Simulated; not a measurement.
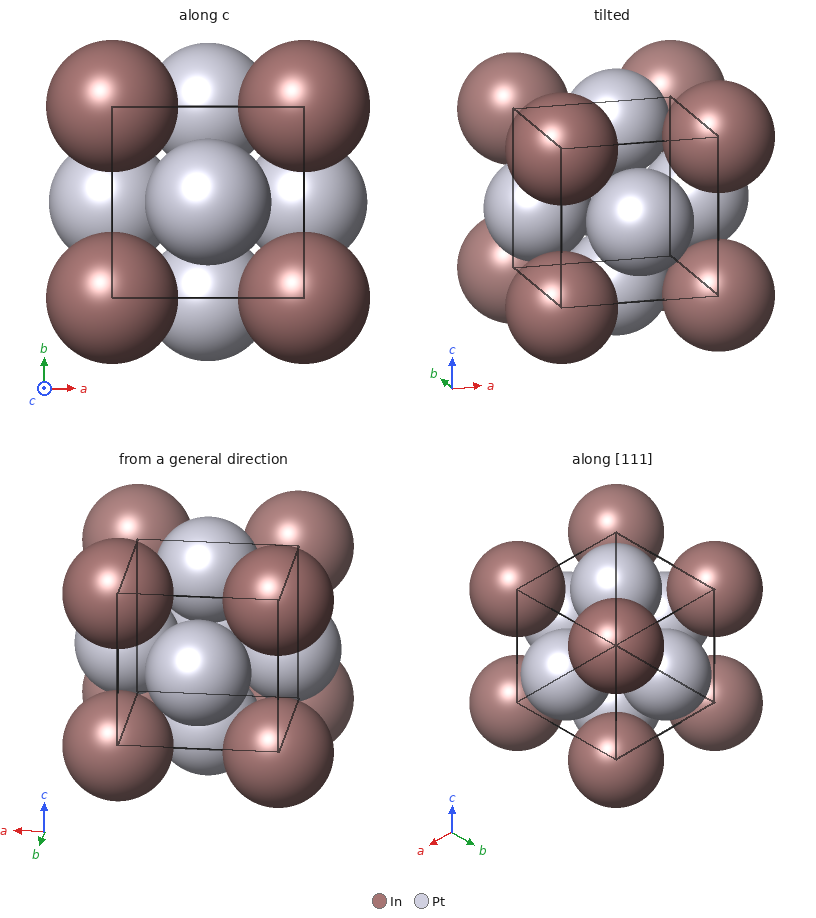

Crystal structure, space-filling style, seen along the c axis, slightly off an axis, from a general direction and along [111]. The conventional unit cell is outlined; an atom on or near a face, edge or corner is repeated at each equivalent position.

**What composition does the cell have?**

InPt3. The cell holds 1 In, 3 Pt, counting shared atoms by their share.

**Give the crystal system and centring.**

Primitive cubic.

**Which space group does it belong to?**

Pm-3m (No. 221), with In on 1a and Pt on 3c.

**To which structure type does it belong?**

Cu₃Au (L1₂) type.

Starting structure: a structure based on an entry of the Crystallography Open Database. The cell was then strained or its atoms displaced on purpose. It was run through an electronic-structure code as a DFT input.

At this level of theory the run's own cell isn't at rest (stretched, at -17 GPa), so its distances can differ from those at equilibrium, the more so the softer the solid.

Run time: the PBEsol single point behind this (4 atoms in its input) needed 10 s of wall time on one thread of Arm Neoverse V2, with a peak memory of 0.4 GiB. The host was shared, so the time is rough. The program was a development build.
